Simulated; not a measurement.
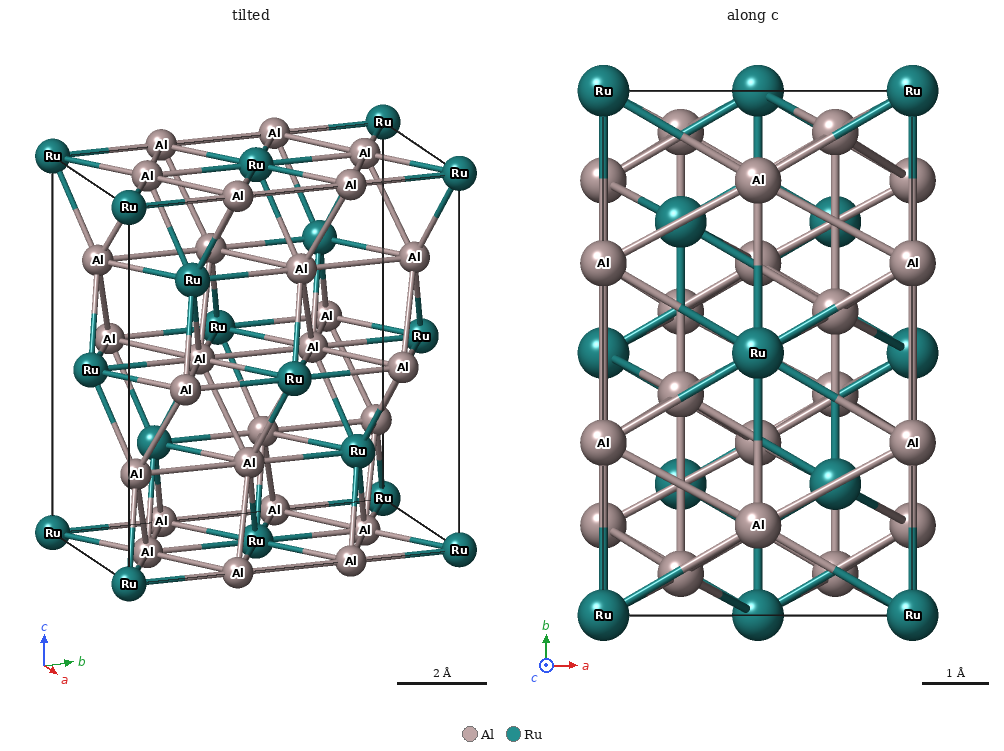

Crystal structure, ball-and-stick style, seen slightly off an axis and along the c axis. The outline marks the conventional unit cell. Cell: a = 4.70 Å, b = 7.98 Å, c = 8.77 Å, α = 90.00°, β = 90.00°, γ = 90.00°.

Provenance: a structure listed in the Materials Project. Earlier steps of the study may have refined or changed the cell and positions. It went into a calculation with the program.

Question: Explain the picture.

Answer: The material is Al2Ru. The symmetry is that of Fddd (No. 70), on a face-centred orthorhombic lattice. Counting shared atoms by their share gives 16 Al, 8 Ru, or 24 atoms. Every Al atom has five Al and five Ru (about 2.6 to 2.7 Å to Al, 2.6 to 2.7 Å to Ru) as neighbours. The coordination shell of Ru holds ten Al at about 2.6 to 2.7 Å. Some metal-metal contacts may not be counted. The bonds build a three-dimensional framework.

The calculation used DFT PBEsol, scalar-relativistic, plane waves, PAW, with plane-wave cutoff 420 eV, k-points about 0.17 Å⁻¹ apart, Gaussian smearing of 0.01 eV, no spin polarisation.

Question: How large a gap does the method give, if there is one?

Answer: A semiconductor at this level, with a gap of 0.08 eV, indirect.

Question: What does a Bader analysis give?

Answer: Al +1.57 e; Ru -3.14 e.

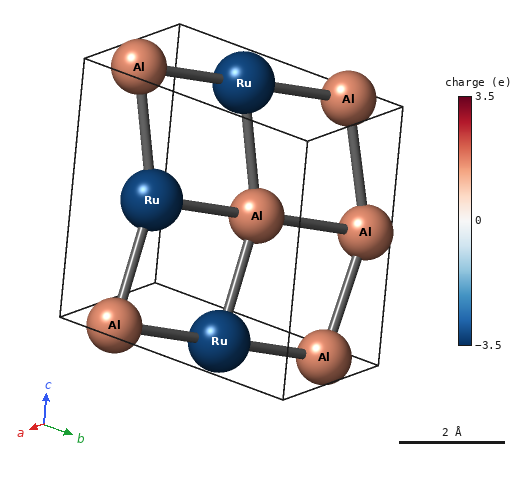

The atoms coloured by those charges. The run's cell of 6 atoms is drawn in a reduced setting, so axes and origin can differ from the first picture.

Question: Does this geometry sit at a stationary point of the energy?

Answer: Yes. All forces vanish to within 0.01 eV/Å. The pressure is 0.0 GPa, close to zero.

A run of the PBEsol single point behind this (6 atoms in its input) took 94 s on one thread of Intel Xeon 6975P-C (Granite Rapids), with a peak memory of 1.1 GiB. Command: `dft run input.yaml --threads 1 --pin off --max-ram 2560MiB --backend cpu --events-out ev --progress --plain --runs-dir out`. The host was shared, so the time is rough. The program was a development build.
